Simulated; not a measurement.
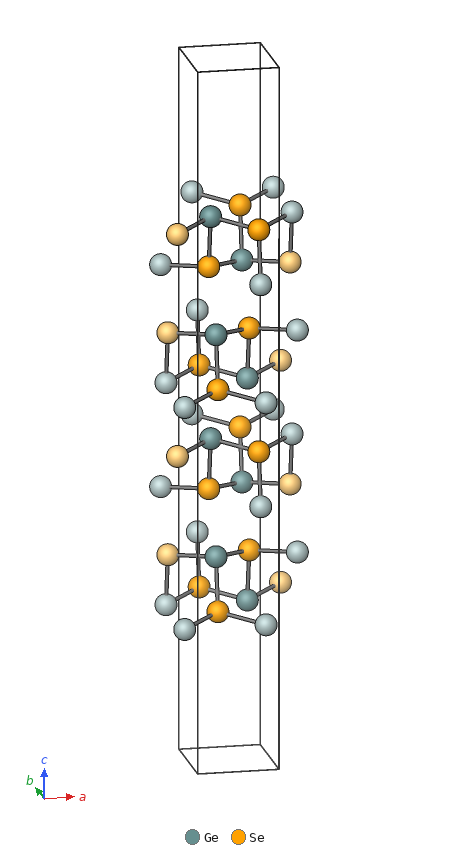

Ball-and-stick representation of a periodic structure, projected from the side at a slight tilt. Atoms at the boundary of the simulation cell (the box) are drawn once for each face, edge or corner they touch. Neighbours across the faces are drawn wherever a bond reaches them, in fainter colours.

GeSe, a = 3.85 Å, b = 4.27 Å, c = 33.87 Å, α = 90.00°, β = 90.00°, γ = 90.00°.

Method used: unnamed code, DFT PBEsol, scalar-relativistic, plane waves, PAW. It ran with E_cut = 420 eV, the zone sampled with 9×8×1 points, Gaussian smearing of 0.05 eV, no spin polarisation.

How large a gap does the method give, if there is one?

Answer. A semiconductor at this level, with a gap of 0.59 eV on the k-mesh (the true edges may lie between mesh points, so the gap can be somewhat smaller).

Starting structure: a structure as deposited in the Crystallography Open Database, from which, or from its relaxed cell, a slab was cut. Earlier steps of the study, as a rule a relaxation of our own, may have changed the cell and positions, so they can lie some per cent off the listed ones. A calculation with the program used it as input.

Cost: the PBEsol single point behind this (16 atoms in its input) needed 3.7 min (wall time) on 2 threads of Arm Neoverse V2, with a peak memory of 1.9 GiB. Command: `dft run input.yaml --threads 2 --pin off --max-ram 5120MiB --backend cpu --events-out ev --progress --plain --runs-dir out`. The host was shared, and the program was a development build.
